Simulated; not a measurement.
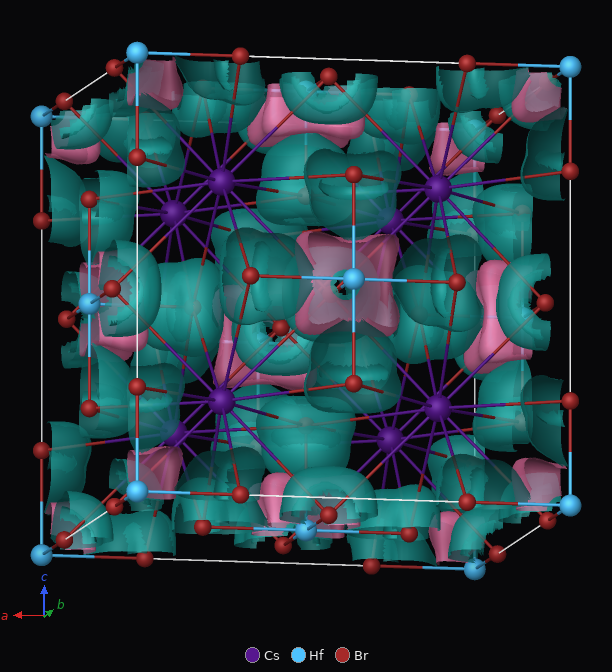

Cs₂HfBr₆. Deformation density (self-consistent density less superposed neutral spherical atoms): teal surfaces at +0.015 and pink ones at −0.015 e/Å³, in the conventional cell seen at an oblique angle (the regions close to the nuclei are left out). Cores are masked to 1.0 Å (Cs), 1.0 Å (Hf) and 0.8 Å (Br).

Space group Fm-3m. The cell comes from a database of computed structures, not from a measurement.

All numbers below come from DFT PBE, scalar-relativistic, plane waves, PAW.

Core electrons are frozen (PAW), so the fields are smoothed inside the atomic spheres.

Question: Describe the bonding charge.

Answer: Br–Hf (2.61 Å): Δρ is +0.09 e/Å³ at the midpoint.
Over the whole cell, outside the masked cores, the largest gain, 0.12 e/Å³, lies 1.0 Å from a bromine nucleus and 1.6 Å from a hafnium one, and the largest loss lies at the edge of the masked core of Hf.
The rearranged charge, half the integral of |Δρ|, is about 0.17 e an atom.
Bader charges: Cs +0.86, Hf +2.21 and Br −0.66 e.

Question: Metal or insulator at this level?

Answer: It is gapped, with a Kohn–Sham gap of 3.3 eV on the k-point mesh.

Run time: 53 s on 2 threads of Arm Neoverse N1, on a shared host, peak memory 0.65 GiB.
